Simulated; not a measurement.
# AlP: single-point calculation

System: AlP (slab, 6 atoms in the cell).
Method: DFT PBEsol, scalar-relativistic, plane waves, PAW, no spin polarisation.

The structure derives from an entry of the Crystallography Open Database. Figures and captions count atoms from 1; the log counts them from 0 in places.

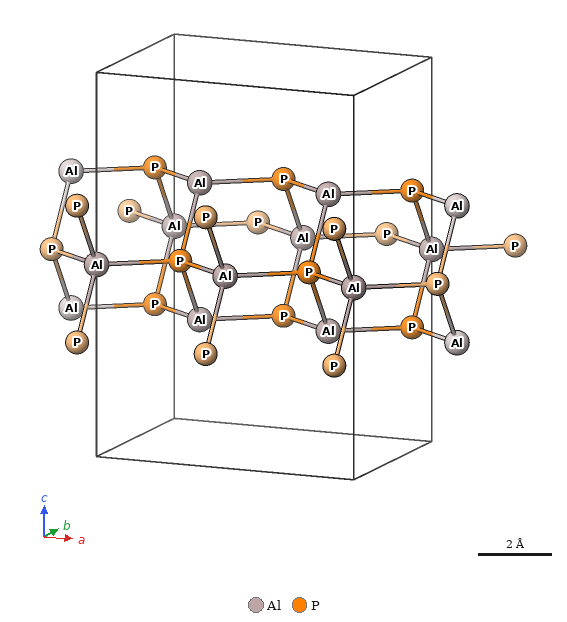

**Figure 1.** The structure as given in the input (ball-and-stick view of the 2 × 1 repeat of the cell, with the vacuum cut short, seen slightly off an axis; neighbours outside the cell are drawn fainter). Near neighbours in the crystal (not all of them lie inside the picture): Al has 3 P at 2.37 Å; P has 3 Al at 2.37 Å; Al has 4 P at 2.37 Å; P has 4 Al at 2.37 Å.

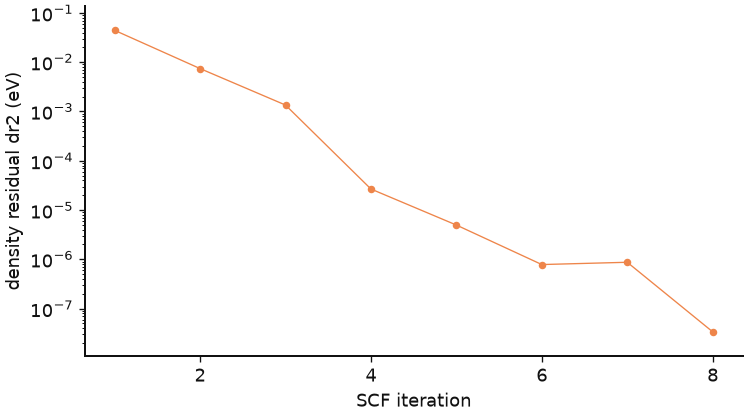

**Figure 2.** Convergence of the self-consistent field: density residual dr2 against the SCF iteration. The residual falls almost steadily, with no more than small rises.

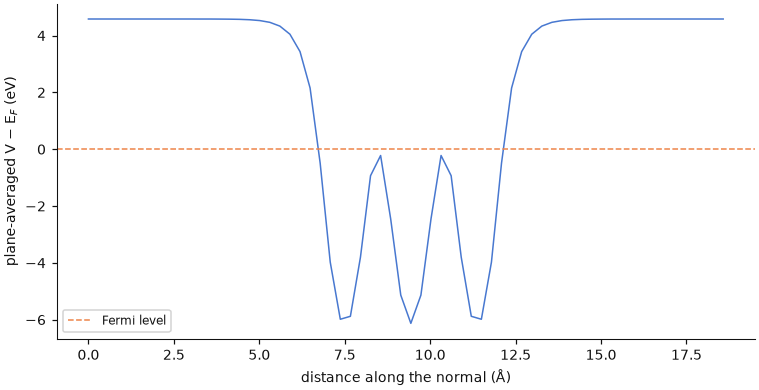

**Figure 3.** Plane average of the electrostatic potential energy of an electron across the cell, from the Fermi level. The vacuum level lies 4.58 eV above the Fermi level.

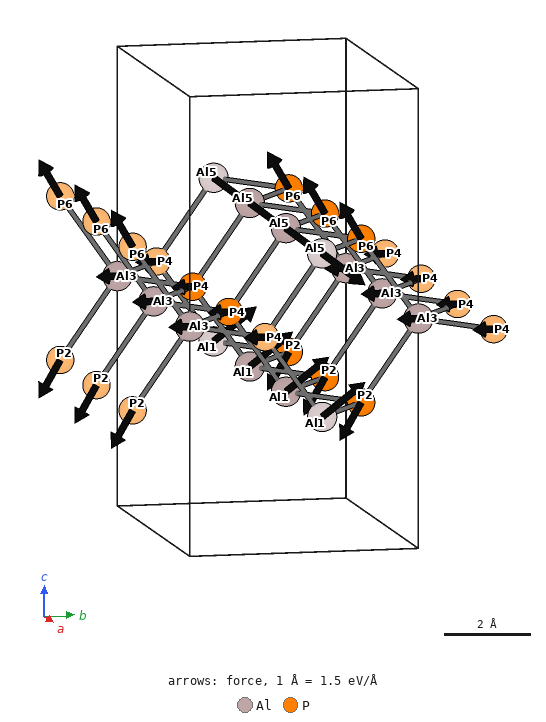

**Figure 4.** Forces on the atoms as black arrows (ball-and-stick view of the 2 × 1 repeat of the cell, with the vacuum cut short, seen slightly off an axis; neighbours outside the cell are drawn fainter; atoms are numbered from 1 in the order of the input). The largest act on Al1, Al5 (1.96 eV/Å); P2, P6 (1.55 eV/Å); Al3 (0.78 eV/Å); P4 (0.78 eV/Å). The geometry is not a stationary point of this energy.

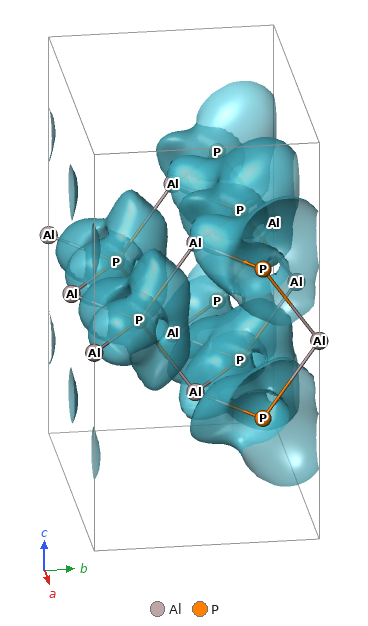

**Figure 5.** Isosurface of the electron localisation function at 0.75 (cyan), seen at an oblique angle. Core shells and regions of very low density are left out. Sticks mark near contacts. Counts are for one cell; the picture repeats the cell along the surface.  Values along some short contacts: Al–P (2.37 Å): the ELF peaks at about 0.90 between the atoms, which marks a shared electron pair. In a PAW calculation such maps are meaningful between the atoms, not at the nuclei.

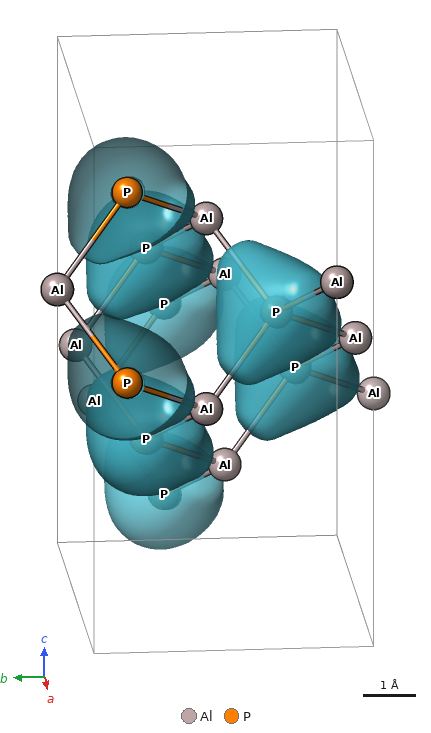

**Figure 6.** Isosurface of the valence charge density (pseudo) at 0.3 e/Å³ (cyan), seen at an oblique angle. Sticks mark near contacts. At this value the density breaks into separate islands; it holds about 50 % of the electrons treated as valence. On the grid the lowest density along these lines, outside the cores, is 0.36 e/Å³ (Al–P, 2.37 Å).

The input and output of the run follow.

The input
```yaml
crystal:
  lattice:
    - [3.8681183871, 0.0, 0.0]
    - [0.0, 5.4703454839, 0.0]
    - [0.0, 0.0, 18.8681183871]
  atoms:
    - { symbol: Al, position: [0.5, 0.5, 0.3974959159] }
    - { symbol: P, position: [0.0, 0.75, 0.3974959159] }
    - { symbol: Al, position: [0.0, 0.0, 0.5] }
    - { symbol: P, position: [0.5, 0.25, 0.5] }
    - { symbol: Al, position: [0.5, 0.5, 0.6025040841] }
    - { symbol: P, position: [0.0, 0.75, 0.6025040841] }
basis:
  ecutwfc: 420
kpoints:
  mp_grid: { grid: [7, 5, 1] }
hamiltonian:
  xc: pbesol
scf:
  occupations: { method: gaussian, width: 0.05 }
output:
  forces: true
  stress: true
  eigenvalues: true
  write_density: true
  write_potential: true
  elf: true
  volumetric_format: npy
efield:
  axis: 3
  dipole_correction: true
```

Launch command:
```bash
dft run input.yaml --threads 1 --pin off --max-ram 2560MiB --backend cpu --events-out ev --progress --plain --runs-dir out
```

Log
```
Engine: dft, aarch64-unknown-linux-gnu
Pseudopotentials: kind: paw
Pseudopotential: Al, paw, valence charge 3, recommended cutoff 420 eV (normal), Al.paw
Pseudopotential: P, paw, valence charge 5, recommended cutoff 420 eV (normal), P.paw
Functional definition: PBEsol
  exchange = pbesol_x
  correlation = pbesol_c
Crystal: 6 atoms, lattice volume = 399.248 Å³
Basis set: ecut = 420 eV, 7813 PW (Γ), exchange–correlation on 54×80×256 points (8 copies of the dense FFT grid, shifted against one another)
Bands: 18, of which v1, the nominal top of the filled ones, is band 12 counted from 1 (11 counted from 0)
Symmetry: 2 space group operations
k-points: 12 of 35 (time reversal used)
Non-local potential: Al, projectors of the file, l = 0: 2, l = 1: 2, l = 2: 1
Non-local potential: P, projectors of the file, l = 0: 2, l = 1: 2, l = 2: 2
PAW form: soft (Blöchl's): semilocal exchange-correlation on the pseudo side does not see the compensation charge
PAW frozen core: Al, regenerated for the run's functional, and the local potential with it (the file was generated under x = pbe(κ = 0.804, μ = 0.2195149727645171), c = pbe(β = 0.06672455060314922))
PAW frozen core: P, regenerated for the run's functional, and the local potential with it (the file was generated under x = pbe(κ = 0.804, μ = 0.2195149727645171), c = pbe(β = 0.06672455060314922))
PAW one-centre angular grid: Al, 110 points (default); XC on 64 Gauss nodes
PAW one-centre angular grid: P, 110 points (default); XC on 64 Gauss nodes
Initial density: superposition of atomic densities (neutral atoms: chi_scale 0, normalization atom), corrected by the library's trained network
Initial wavefunctions: pseudopotential atomic-orbital guess
Functional: x = pbesol(κ = 0.804, μ = 0.12345679012345678), c = pbesol(β = 0.046)
SCF iter   1: F=—  HF=-3793.092089 eV  |F-HF|=—  |Δ(HF+E_count)|=         —  Δρ=2.14e-3  dr2=4.43e-2  ethr=1.77e-3  p=0.000 e·Å  D=1.46e-14 V/Å  ΔV_dip=-0.00 eV  dr2_dipole=1.80e-9  V_vac-E_F(+/−)=4.49/4.49 eV  ⟨swp⟩=11.1  Hψ=1912  notcnv=0
efield: sawtooth ramp at fractional position 0.9500 (placed from the atoms, in the widest stretch of the axis that holds none; the zero of the levels goes with the place), width 0.1000; the density the first Hamiltonian is built on has a dipole p = 0.000 e·Å; the dipole correction subtracts the counter field D = 1.46e-14 V/Å, which shifts the + side's vacuum level by -0.00 eV against the − side's; the planar-averaged density in the ramp window peaks in size at 2.1e-5 e/Å³
preconditioner: auto → Resta (q_TF=auto, 1.708 Å⁻¹)  ε∞=2.6  [insulator: Δε(μ)=0.312 eV  Ē_g=7.230 eV  σ=0.050 eV  W_gap=1.00  n_scr=30 (ndim 8)  ℏωp=9.1 eV  f_vac=0.561  D(μ)=0.00/eV (n_scr^D=0)  ε∞_Penn≈2.6  vacuum switching on, ρ_ref=3.8e-3 e/Å³]
SCF iter   2: F=—  HF=-3793.085548 eV  |F-HF|=—  |Δ(HF+E_count)|=   6.54e-3  Δρ=1.13e-3  dr2=7.42e-3  ethr=1.85e-4  p=0.000 e·Å  D=9.33e-6 V/Å  ΔV_dip=-0.00 eV  dr2_dipole=7.25e-10  V_vac-E_F(+/−)=4.53/4.53 eV  ⟨swp⟩=3.4  Hψ=469  notcnv=0  defer=13
SCF iter   3: F=—  HF=-3793.085674 eV  |F-HF|=—  |Δ(HF+E_count)|=   1.26e-4  Δρ=3.70e-4  dr2=1.35e-3  ethr=3.09e-5  p=-0.000 e·Å  D=-7.28e-7 V/Å  ΔV_dip=0.00 eV  dr2_dipole=1.23e-10  V_vac-E_F(+/−)=4.56/4.56 eV  ⟨swp⟩=2.5  Hψ=329  notcnv=0  defer=13
SCF iter   4: F=—  HF=-3793.085701 eV  |F-HF|=—  |Δ(HF+E_count)|=   2.74e-5  Δρ=7.11e-5  dr2=2.67e-5  ethr=5.63e-6  p=0.000 e·Å  D=2.15e-7 V/Å  ΔV_dip=-0.00 eV  dr2_dipole=8.24e-10  V_vac-E_F(+/−)=4.58/4.58 eV  ⟨swp⟩=2.2  Hψ=299  notcnv=0  defer=13
SCF iter   5: F=—  HF=-3793.085659 eV  |F-HF|=—  |Δ(HF+E_count)|=   4.20e-5  Δρ=2.07e-5  dr2=4.96e-6  ethr=1.11e-7  p=-0.000 e·Å  D=-1.05e-5 V/Å  ΔV_dip=0.00 eV  dr2_dipole=2.32e-8  V_vac-E_F(+/−)=4.58/4.58 eV  ⟨swp⟩=2.3  Hψ=383  notcnv=0  defer=13
SCF iter   6: F=—  HF=-3793.085660 eV  |F-HF|=—  |Δ(HF+E_count)|=   1.26e-6  Δρ=7.65e-6  dr2=7.83e-7  ethr=2.07e-8  p=0.000 e·Å  D=2.61e-5 V/Å  ΔV_dip=-0.00 eV  dr2_dipole=1.11e-7  V_vac-E_F(+/−)=4.58/4.58 eV  ⟨swp⟩=2.1  Hψ=299  notcnv=0  defer=13
SCF iter   7: F=—  HF=-3793.085661 eV  |F-HF|=—  |Δ(HF+E_count)|=   2.96e-7  Δρ=4.42e-6  dr2=8.71e-7  ethr=3.26e-9  p=-0.000 e·Å  D=-4.54e-5 V/Å  ΔV_dip=0.00 eV  dr2_dipole=3.37e-7  V_vac-E_F(+/−)=4.59/4.58 eV  ⟨swp⟩=2.2  Hψ=291  notcnv=0  defer=13
SCF iter   8: F=-3793.085660 eV  HF=-3793.085660 eV  |F-HF|=8.33e-9  |Δ(HF+E_count)|=   4.97e-8  Δρ=1.69e-6  dr2=3.38e-8  ethr=4.17e-10  p=-0.000 e·Å  D=-6.40e-7 V/Å  ΔV_dip=0.00 eV  dr2_dipole=4.15e-11  V_vac-E_F(+/−)=4.58/4.58 eV  ⟨swp⟩=20.1  Hψ=2367  notcnv=0
SCF 1 converged in 8 iterations: F = -3793.085660 eV  dr2 = 3.38e-8
  greatest PAW one-centre occupation: 0.787 electrons in one spin orbital (limit 2), on the P atom at site 1 (counted from 0), in its partial waves of l = 0
SCF converged after 8 iterations
Free energy (F): -3793.085660 eV
Harris-Foulkes:  -3793.085660 eV  (|F-HF|=8.33e-9)
Internal energy: -3793.085640 eV  (E = F + TS)
E sigma→0 (E₀):  -3793.085650 eV
Entropy (-TS):   -0.000020 eV (-0.003 meV/atom)
Fermi energy:    -1.423940 eV
Dipole field:    D = 0.000005 V/Å  (p = 0.000012 e·Å, saw-weighted, corrected)
Work function:   Φ+ = 4.5849 eV   Φ− = 4.5850 eV
Levels:          The Fermi level and band energies are counted from a zero that moves with the ramp; work functions are not
--- Per-component energies (eV) ---
  E_band       = -145.339788
  E_kinetic    = 271.347944
  E_local      = -4010.558310  (includes V_loc(G=0)·N_el)
  E_nonlocal   = 134.076882
  E_hartree    = 1877.933478
  E_xc         = -295.763925
  E_vxc        = -262.320958  (∫ρ·V_xc dr)
  E_paw        = -3026.526478  (= ΣΔE_a)
  E_vpaw       = -33.759992  (= ΣTr[D̂ρ^β])
  E_aug_tail   = 0.000002  (compensation charges beyond the density's cutoff)
  E_efield     = 0.000000  (sawtooth field / dipole correction)
  E_vefield    = 0.000000  (∫n·V_field dr)
  E_ewald      = 1256.209059
  E_core_change = 0.195705  (= ΣΔE_core)
  E_smearing   = -0.000020  (= −TS)
  E_closure    = 0.000000  (closes the sum)
  Σ components = -3793.085660   (vs F -3793.085660, Δ=0.00e0)
--- Forces (eV/Å), atoms counted from 1 ---
  atom   1  Al     0.00000000     1.55857851     1.18982398
  atom   2  P     -0.00000000    -0.77954938    -1.34528875
  atom   3  Al    -0.00000000    -0.78162508     0.00000362
  atom   4  P     -0.00000000    -0.77647416    -0.00000388
  atom   5  Al    -0.00000000     1.55858234    -1.18982260
  atom   6  P      0.00000000    -0.77954616     1.34528231
  max |Σ_I F_I| component: 3.39e-5 eV/Å
--- Stress (GPa, compression-positive) ---
       -1.440623      -0.000000      -0.000000
       -0.000000      -1.992130       0.000003
       -0.000000       0.000003       0.241305
  P = ⅓ Tr σ = -1.0638 GPa (-10.638 kbar)
--- Band table (eV; the first three rows and the last of 12) ---
  k-point 0: bands = ["-13.0158", "-11.3998", "-10.9664", "-6.9709", "-5.7996", "-4.5676", "-4.3786", "-3.7436", "-2.5085", "-2.3102", "-2.2632", "-2.0516", "-1.3126", "0.3394", "0.3722", "1.7348", "1.8195", "2.4270"]
  k-point 1: bands = ["-12.8973", "-11.3649", "-11.2194", "-6.7376", "-6.2965", "-4.3807", "-4.0102", "-3.6360", "-2.7809", "-2.4870", "-2.2476", "-2.0633", "-0.7557", "0.0239", "0.6025", "1.6123", "1.8162", "2.3226"]
  k-point 2: bands = ["-12.6081", "-11.7009", "-11.3055", "-6.7928", "-6.2764", "-4.7786", "-3.4133", "-3.3691", "-2.6475", "-2.6133", "-2.4512", "-1.7418", "-0.8978", "-0.2475", "1.2223", "1.5460", "1.7812", "2.5135"]
  k-point 11: bands = ["-11.8603", "-11.0106", "-10.5431", "-7.1420", "-6.8414", "-6.6373", "-4.7414", "-4.2583", "-4.0094", "-3.4861", "-2.4959", "-1.5858", "-1.2954", "-0.0612", "1.6593", "2.2245", "2.2842", "2.9671"]
```

Results in brief

| quantity | value |
| --- | --- |
| outcome | converged |
| electrons treated | 24 |
| free energy | −3793.0857 eV |
| vacuum level above the Fermi level, top face | 4.58 eV |
| vacuum level above the Fermi level, bottom face | 4.58 eV |
| Fermi energy | −1.424 eV |
| gap on the k-point mesh | 0.22 eV |
| work function (upper face) | 4.58 eV |
| largest force (length of the vector) | 1.961 eV/Å |
| hardware | 1 thread of Arm Neoverse V2, 128 GiB of memory available, shared host |
| wall time | 15 s |
| peak memory | 0.44 GiB |
